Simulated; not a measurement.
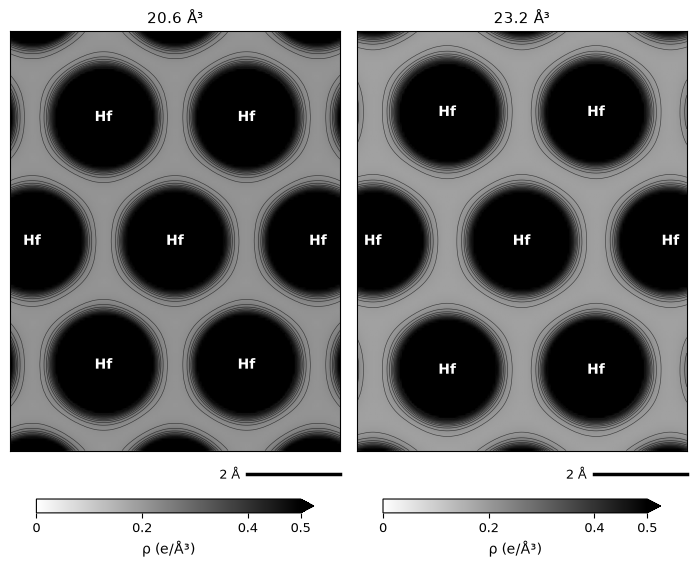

Hf. The valence pseudo-density of cells scaled evenly to different volumes (given per atom above each panel), on the (100) plane of each (indices in the axes of the cell below), at one length scale and on one colour scale.

All numbers below come from Kohn-Sham DFT of a periodic cell, PBE0, built-in PAW.

In a PAW calculation such maps are meaningful between the atoms, not at the nuclei.

The largest cell:

```yaml
crystal:
  lattice:
    - [0.00000, 2.26354, 2.26354]
    - [2.26354, 0.00000, 2.26354]
    - [2.26354, 2.26354, 0.00000]
  atoms:
    - { symbol: Hf, position: [0.00000, 0.00000, 0.00000] }
```

| volume (Å³/atom) | Hf–Hf contact in the plane (Å) | ρ at its midpoint (e/Å³) | pressure (GPa) | 
| --- | --- | --- | --- |
| 20.57 | 3.075 | 0.212 | 12.4 | 
| 22.76 | 3.181 | ? | ? | 
| 23.20 | 3.201 | 0.186 | −1.6 | 

Q: Estimate the missing row, and compare with the calculation.

A: Over the known rows ln ρ falls by 1.04 per Å of Hf–Hf distance (the line through the two), which gives 0.190 e/Å³ at 3.181 Å; the calculation gives 0.190 e/Å³. For the pressure, a straight line in volume between the neighbouring rows gives 0.7 GPa; the calculation gives 0.5.

Run times: 3 timed runs behind this (PBE0 single point) needed 23 to 24 s of wall time each, on 2 threads of Arm Neoverse N1. Launch command: `dft run input.yaml --threads 2 --pin off --max-ram 5632MiB --backend cpu --events-out ev --progress --plain --runs-dir out`. The hosts were shared, and the program was a development build.
